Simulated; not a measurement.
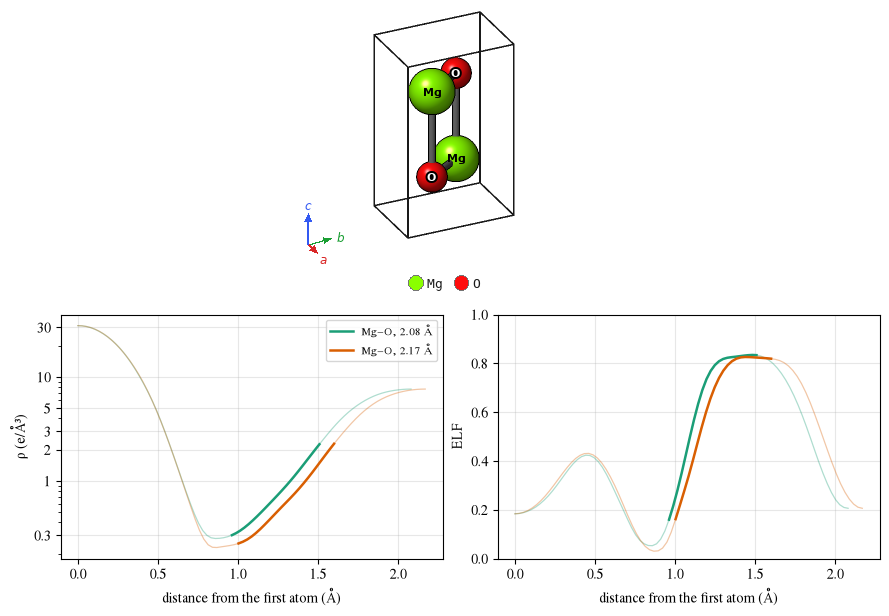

Figure. MgO. Valence electron density and electron localisation function along straight lines between neighbouring atoms. Thin, pale parts lie inside the atomic spheres. The structure is drawn too.

Space group P6₃/mmc; a cell that goes back to a database of computed crystals (as listed there, or changed since), not necessarily the ambient phase; computed pressure about −7 GPa in this cell.

All numbers below come from an electronic-structure code, DFT PBE, scalar-relativistic, plane waves, PAW.

Core electrons are frozen (PAW), and the valence fields are smoothed inside the atomic spheres.

### Compare the contacts.

Mg–O (2.08 Å): ρ is about 0.36 e/Å³ halfway; the ELF peaks at about 0.85 in the valence shell of O, 0.6 Å from its nucleus, and is about 0.35 at the midpoint: an ionic contact with no shared pair.
Mg–O (2.17 Å): ρ at the midpoint is about 0.29 e/Å³; the ELF peaks at about 0.85 in the valence shell of O, 0.7 Å from its nucleus, and is about 0.35 at the midpoint; a closed-shell, largely ionic contact.

Run time: the PBE single point behind this (4 atoms in its input) took 4.1 s of wall time on one thread of Arm Neoverse V2, with a peak memory of 0.32 GiB. Command: `dft run input.yaml --threads 1 --pin off --max-ram 2048MiB --backend cpu --events-out ev --progress --plain --runs-dir out`. The host was shared with other jobs. The program was a development build.
